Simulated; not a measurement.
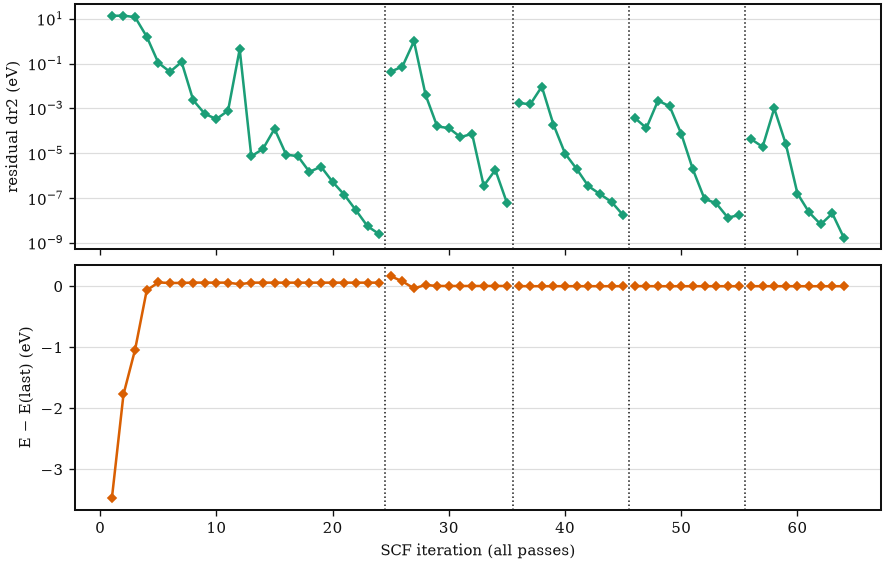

The plot shows the SCF iterations of a calculation: density residual dr2, Harris–Foulkes energy less its last value. Each stretch between dotted lines is the SCF of one geometry step of a relaxation. dr2 is the charge part; the magnetisation has a residual of its own.

Ga₇NiP₈ (defect cell, 16 atoms in the cell, total charge −1), run with an electronic-structure code.

```
crystal:
  lattice:
    - [0.0, 0.0, -6.3938254072]
    - [3.8810974672, -6.7222580023, 0.0]
    - [-7.7621949344, 0.0, 0.0]
  atoms:
    - { symbol: Ni, position: [0.5054827347, 0.3333333333, 0.1666666667], spin: 2.0 }
    - { symbol: Ga, position: [0.5011672847, 0.8342990971, 0.1685981941] }
    - { symbol: Ga, position: [0.5011672847, 0.3314018059, 0.6657009029] }
    - { symbol: Ga, position: [0.5011672847, 0.8342990971, 0.6657009029] }
    - { symbol: Ga, position: [-0.0008505122, 0.1694832574, 0.3305167426] }
    - { symbol: Ga, position: [-0.0008505122, 0.6610334852, 0.3305167426] }
    - { symbol: Ga, position: [-0.0008505122, 0.1694832574, 0.8389665148] }
    - { symbol: Ga, position: [0.0003912477, 0.6666666667, 0.8333333333] }
    - { symbol: P, position: [0.151145605, 0.3333333333, 0.1666666667] }
    - { symbol: P, position: [0.1237065248, 0.8337959758, 0.1675919515] }
    - { symbol: P, position: [0.1237065248, 0.3324080485, 0.6662040242] }
    - { symbol: P, position: [0.1237065248, 0.8337959758, 0.6662040242] }
    - { symbol: P, position: [0.6181340945, 0.1759256815, 0.3240743185] }
    - { symbol: P, position: [0.6181340945, 0.648148637, 0.3240743185] }
    - { symbol: P, position: [0.6181340945, 0.1759256815, 0.851851363] }
    - { symbol: P, position: [0.6245082374, 0.6666666667, 0.8333333333] }
  host:
    lattice:
      - [3.8810974672, 0.0, 0.0]
      - [-1.9405487336, 3.3611290012, 0.0]
      - [0.0, 0.0, 6.3938254072]
    atoms:
      - { symbol: Ga, position: [0.6666666667, 0.3333333333, 0.4999503395] }
      - { symbol: Ga, position: [0.3333333333, 0.6666666667, -4.96605e-05] }
      - { symbol: P, position: [0.6666666667, 0.3333333333, 0.8740496605] }
      - { symbol: P, position: [0.3333333333, 0.6666666667, 0.3740496605] }
total_charge: -1
basis:
  ecutwfc: 420
  xc_grid: 2
kpoints:
  mp_grid: { grid: [3, 3, 3], shift: [0.0, 0.0, 0.0] }
hamiltonian:
  xc: pbe
  hubbard: { sites: [{ species: Ni, l: d, u_eff: -5.0 }] }
scf:
  occupations: { method: gaussian, width: 0.01 }
  max_iter: 100
output:
  forces: true
  eigenvalues: true
magnetization:
  spin_polarized: true
relax:
  adjacent_minimum: "off"
  f_tol: 0.025
  max_steps: 45
```

Launched with:
```bash
dft run input.yaml --threads 4 --pin off --max-ram 8192MiB --backend cpu --events-out ev --progress --plain --runs-dir out
```

Question: Did the calculation converge?

Answer: Converged, in 64 iterations in all. There are 5 passes, of 24, 11, 10, 10 and 9 iterations. In pass 1 (steps counted along the axis), the residual falls unevenly and jumps up by a factor of two or more 5 times on the way down, most sharply at step 12 (by about 3 orders of magnitude). The first pass is the longest because it starts from scratch; later ones start from the previous geometry's density. The program keeps the magnetisation out of the quasi-Newton mixer until iteration 10 and then restarts the mixer with it. The relaxation met its thresholds.

Question: Is anything amiss with this input?

Answer: The input holds a fault (an enormous or negative U). The SCF closed all the same, which doesn't make the results meaningful for the real system.

Cost: the run behind this (16 atoms in its input) needed 2.3 min on 4 threads of Arm Neoverse V1, with a peak memory of 1.2 GiB. The machine was shared with other jobs. The program was a development build.
